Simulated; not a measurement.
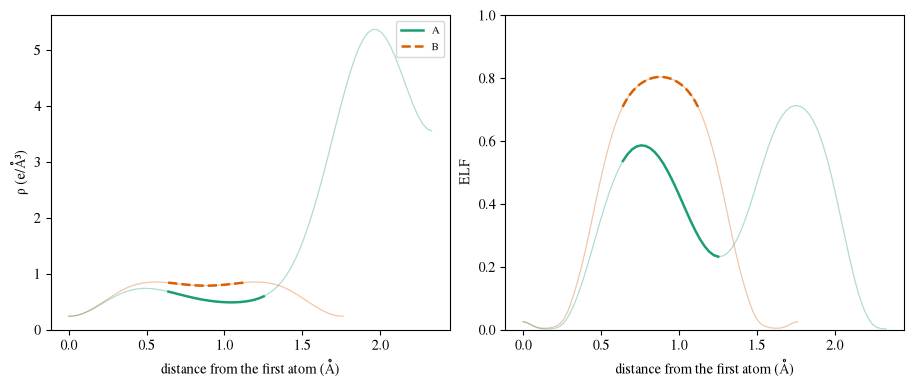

*B2W. Valence electron density and electron localisation function along straight lines between neighbouring atoms. Thin, pale parts lie inside the atomic spheres.*

Space group P6/mmm; changed on purpose from its base cell (equal xx and yy strain of +1 %, PAW files); computed pressure about 14 GPa in this cell.

All numbers below come from DFT, LDA, PAW with the program's default frozen-core files, scalar-relativistic.

Core electrons are frozen (PAW), and the valence fields are smoothed inside the atomic spheres.

Q: Which curve belongs to which contact (B–B and B–W)? The first atom named is at distance zero.

A: Curve A: B–W (2.33 Å): ρ at the midpoint is about 0.52 e/Å³; the ELF peaks at about 0.60 in the valence shell of B, 0.8 Å from its nucleus, and is about 0.25 at the midpoint (no localised pair shows between them). Curve B: B–B (1.76 Å): ρ at the midpoint is about 0.79 e/Å³; the ELF peaks at about 0.80 between the atoms.

Time and hardware: the run behind this (3 atoms in its input) took 4.3 s of wall time on one thread of AMD EPYC 7R43 (Zen 3), with a peak memory of 0.43 GiB. The host was shared, and the program was a development build.
